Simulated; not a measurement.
**Single-point calculation of CdTe (part 2 of 2)**

Continued. System: CdTe (slab, 12 atoms in the cell). Method: DFT PBE+D3(BJ), scalar-relativistic, plane waves, PAW, no spin polarisation; cutoff 420 eV, 2×3×1 k-mesh, Gaussian smearing of 0.05 eV. The structure derives from an entry of the Crystallography Open Database. It belongs to a series of runs on one base structure; here: the slab at its places in the relaxed adsorbed structure.

Geometry of the input (Å; fractional positions):
```
9.2159  0.0000  0.0000
0.0000  6.5166  0.0000
0.0000  0.0000  24.4770
Cd 0.2500  0.5000  0.3268
Cd 0.7500  0.5000  0.3268
Te 0.5000  0.2500  0.3268
Te 0.0000  0.2500  0.3268
Cd 0.5014  0.0556  0.4305
Cd 0.0001  0.0556  0.4304
Te 0.7506  0.8002  0.4122
Te 0.2507  0.8023  0.4118
Cd 0.7508  0.4805  0.4886
Cd 0.2509  0.4808  0.4872
Te 0.0019  0.2849  0.5269
Te 0.4998  0.2850  0.5268
```

Output, continued:
```
  k-point 1: bands = ["-103.7710", "-103.7702", "-103.7181", "-103.7175", "-103.5819", "-103.5813", "-64.9016", "-64.9006", "-64.8508", "-64.8498", "-64.8101", "-64.8095", "-64.7872", "-64.7863", "-64.7551", "-64.7548", "-64.7319", "-64.7315", "-64.6600", "-64.6593", "-64.6398", "-64.6393", "-64.6313", "-64.6306", "-37.6524", "-37.6495", "-37.6470", "-37.6442", "-37.6248", "-37.6216", "-37.6046", "-37.6041", "-37.6005", "-37.6001", "-37.3451", "-37.3438", "-37.3356", "-37.3345", "-37.3084", "-37.3074", "-37.2870", "-37.2861", "-37.2812", "-37.2803", "-37.2516", "-37.2510", "-37.2506", "-37.2500", "-37.1637", "-37.1627", "-37.1601", "-37.1592", "-37.1319", "-37.1309", "-12.3540", "-12.2085", "-11.9912", "-11.8866", "-11.8234", "-11.7214", "-9.7859", "-9.7726", "-9.7714", "-9.7554", "-9.7383", "-9.7305", "-9.7258", "-9.6937", "-9.6874", "-9.6696", "-9.6628", "-9.6626", "-9.6405", "-9.6403", "-9.6262", "-9.6215", "-9.6168", "-9.6008", "-9.5775", "-9.5570", "-9.5425", "-9.5027", "-9.4711", "-9.4620", "-9.4531", "-9.3194", "-9.2667", "-9.1863", "-9.1303", "-9.1131", "-5.6298", "-5.4297", "-5.3939", "-5.1263", "-4.7452", "-3.9242", "-3.3500", "-3.2986", "-3.2192", "-2.9979", "-2.8378", "-2.6902", "-2.3031", "-2.2908", "-2.1350", "-2.0859", "-2.0804", "-1.9783", "0.0147", "0.0891", "0.6267", "0.9183", "1.2891", "1.5156", "1.5705", "1.7371", "2.3196", "2.7345", "2.8295", "2.9616", "3.4406", "3.5790", "3.7177", "3.8100", "3.8622", "4.0937", "4.0940", "4.2959", "4.3628", "4.4570"]
  k-point 2: bands = ["-103.7710", "-103.7702", "-103.7181", "-103.7175", "-103.5819", "-103.5813", "-64.9016", "-64.9006", "-64.8508", "-64.8498", "-64.8101", "-64.8095", "-64.7872", "-64.7863", "-64.7551", "-64.7548", "-64.7319", "-64.7315", "-64.6600", "-64.6593", "-64.6398", "-64.6393", "-64.6313", "-64.6306", "-37.6524", "-37.6495", "-37.6470", "-37.6442", "-37.6248", "-37.6216", "-37.6046", "-37.6040", "-37.6005", "-37.6001", "-37.3450", "-37.3439", "-37.3356", "-37.3345", "-37.3084", "-37.3074", "-37.2870", "-37.2861", "-37.2812", "-37.2803", "-37.2516", "-37.2510", "-37.2506", "-37.2500", "-37.1637", "-37.1627", "-37.1601", "-37.1592", "-37.1319", "-37.1309", "-12.3206", "-12.3198", "-11.9145", "-11.9116", "-11.7642", "-11.7629", "-9.7798", "-9.7777", "-9.7593", "-9.7585", "-9.7435", "-9.7433", "-9.7030", "-9.7022", "-9.6710", "-9.6709", "-9.6546", "-9.6537", "-9.6461", "-9.6453", "-9.6319", "-9.6314", "-9.5928", "-9.5914", "-9.5688", "-9.5684", "-9.5295", "-9.5278", "-9.4840", "-9.4826", "-9.4718", "-9.4706", "-9.2381", "-9.2345", "-9.0735", "-9.0725", "-5.4064", "-5.4050", "-4.6677", "-4.6654", "-4.1727", "-4.1700", "-3.8051", "-3.7945", "-3.2005", "-3.1994", "-2.8606", "-2.8556", "-2.8270", "-2.8200", "-2.2923", "-2.2900", "-2.1199", "-2.1169", "0.2897", "0.2903", "1.1050", "1.1209", "1.4896", "1.5163", "1.8268", "1.8283", "2.3776", "2.3801", "2.8789", "2.8856", "3.2057", "3.2091", "3.6619", "3.6691", "3.7791", "3.7860", "4.0689", "4.0703", "4.3574", "4.3719"]
  k-point 3: bands = ["-103.7710", "-103.7702", "-103.7181", "-103.7175", "-103.5819", "-103.5813", "-64.9016", "-64.9006", "-64.8508", "-64.8498", "-64.8101", "-64.8095", "-64.7872", "-64.7863", "-64.7551", "-64.7548", "-64.7319", "-64.7315", "-64.6600", "-64.6593", "-64.6398", "-64.6393", "-64.6313", "-64.6306", "-37.6524", "-37.6495", "-37.6470", "-37.6442", "-37.6248", "-37.6216", "-37.6046", "-37.6040", "-37.6005", "-37.6001", "-37.3450", "-37.3439", "-37.3356", "-37.3345", "-37.3084", "-37.3074", "-37.2870", "-37.2861", "-37.2812", "-37.2803", "-37.2516", "-37.2510", "-37.2506", "-37.2500", "-37.1637", "-37.1627", "-37.1601", "-37.1592", "-37.1319", "-37.1309", "-12.2815", "-12.2811", "-11.9394", "-11.9364", "-11.7720", "-11.7708", "-9.7802", "-9.7793", "-9.7495", "-9.7492", "-9.7377", "-9.7372", "-9.7055", "-9.7051", "-9.6800", "-9.6793", "-9.6581", "-9.6579", "-9.6498", "-9.6496", "-9.6333", "-9.6328", "-9.6001", "-9.5998", "-9.5626", "-9.5618", "-9.4968", "-9.4958", "-9.4868", "-9.4861", "-9.4182", "-9.4172", "-9.2247", "-9.2210", "-9.1677", "-9.1672", "-5.4033", "-5.4015", "-4.7561", "-4.7531", "-4.6138", "-4.6123", "-3.4548", "-3.4400", "-3.3906", "-3.3862", "-2.7867", "-2.7839", "-2.5487", "-2.5441", "-2.2667", "-2.2635", "-2.0915", "-2.0898", "0.3244", "0.3269", "1.2358", "1.2414", "1.4402", "1.4573", "2.0313", "2.0335", "2.8060", "2.8119", "3.1936", "3.1999", "3.4838", "3.4900", "3.6259", "3.6329", "3.8516", "3.8551", "4.1197", "4.1211", "4.2568", "4.2593"]
```

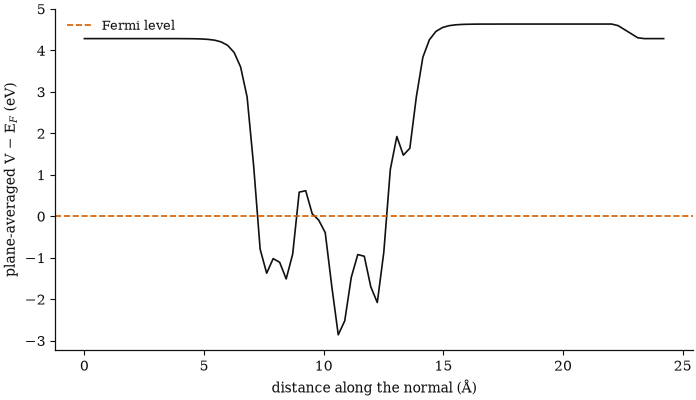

**Figure 1.** Plane average of the electrostatic potential energy of an electron across the cell, from the Fermi level. The vacuum level lies 4.64 eV above the Fermi level on the upper side and 4.29 eV on the lower.

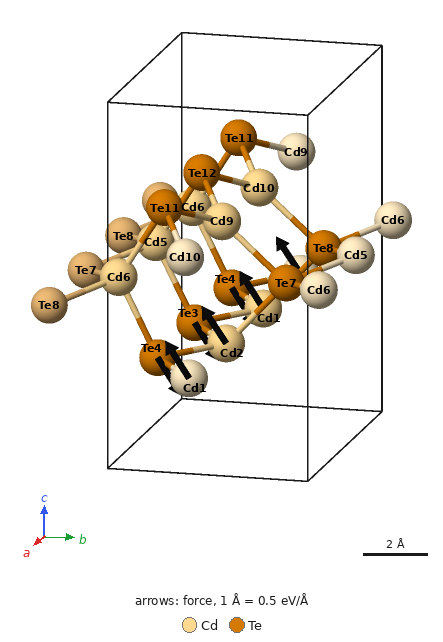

**Figure 2.** Forces on the atoms as black arrows (ball-and-stick view of the cell of the calculation, with the vacuum cut short, seen slightly off an axis; neighbours outside the cell are drawn fainter; atoms are numbered from 1 in the order of the input); the smallest are left out. The largest act on Te3, Te4 (0.71 eV/Å); Cd1, Cd2 (0.71 eV/Å). The geometry is not a stationary point of this energy.

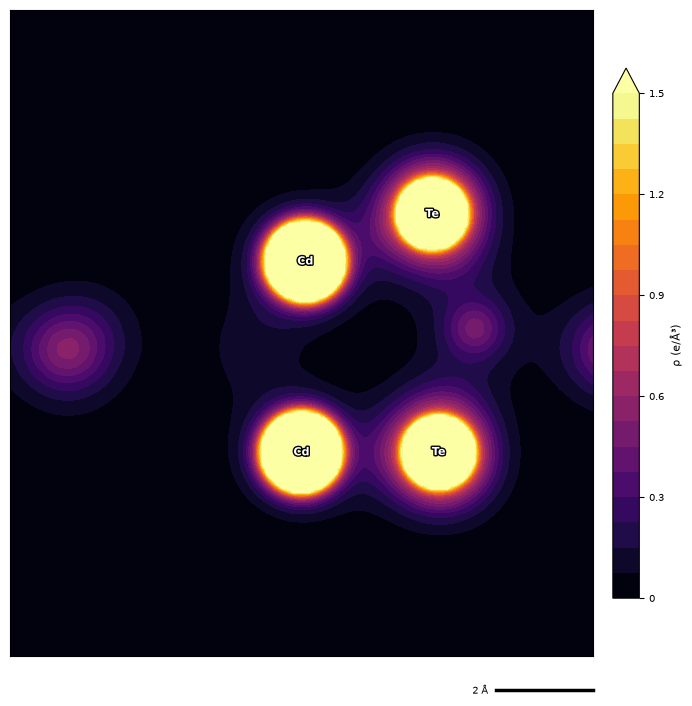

**Figure 3.** Valence electron density on the (110) plane of the calculation cell, a cut from vacuum to vacuum. Cd–Te (2.80 Å): ρ is about 0.36 e/Å³ halfway. Cd–Te (2.82 Å): ρ at the midpoint is about 0.35 e/Å³. The density dies away to nearly zero in the vacuum. In a PAW calculation such maps are meaningful between the atoms, not at the nuclei.

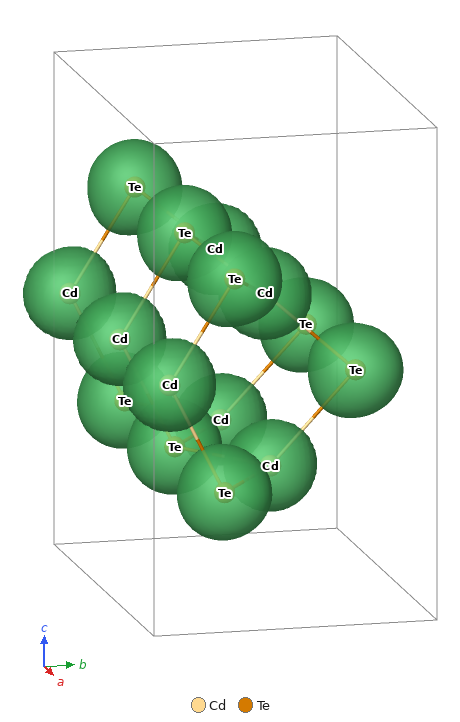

**Figure 4.** Isosurface of the valence pseudo-density at 0.5 e/Å³ (green), seen slightly off an axis. Sticks mark near contacts. At this value the density breaks into separate islands; it holds about 80 % of the electrons treated as valence (semicore included). It is pinched off along the Cd–Te (2.79 Å), Cd–Te (2.83 Å) and Cd–Te (2.88 Å) contacts. On the grid the lowest density along these lines, outside the cores, is 0.35 e/Å³ (Cd–Te, 2.79 Å), 0.32 e/Å³ (Cd–Te, 2.83 Å) and 0.3 e/Å³ (Cd–Te, 2.88 Å).

Summary:

| quantity | value |
| --- | --- |
| outcome | converged |
| electrons treated | 216 |
| free energy | −91412.4718 eV |
| vacuum level above the Fermi level, top face | 4.64 eV |
| vacuum level above the Fermi level, bottom face | 4.29 eV |
| Fermi energy | −1.000 eV |
| gap on the k-point mesh | 1.17 eV |
| vacuum level above the Fermi level (upper face) | 4.64 eV |
| largest force (length of the vector) | 0.714 eV/Å |
| wall time | 37 s (CPU time 1.7 min) |
| peak memory | 3 GiB |

Hardware: 4 threads of Arm Neoverse V1. The host was shared with other jobs. The program was a development build.
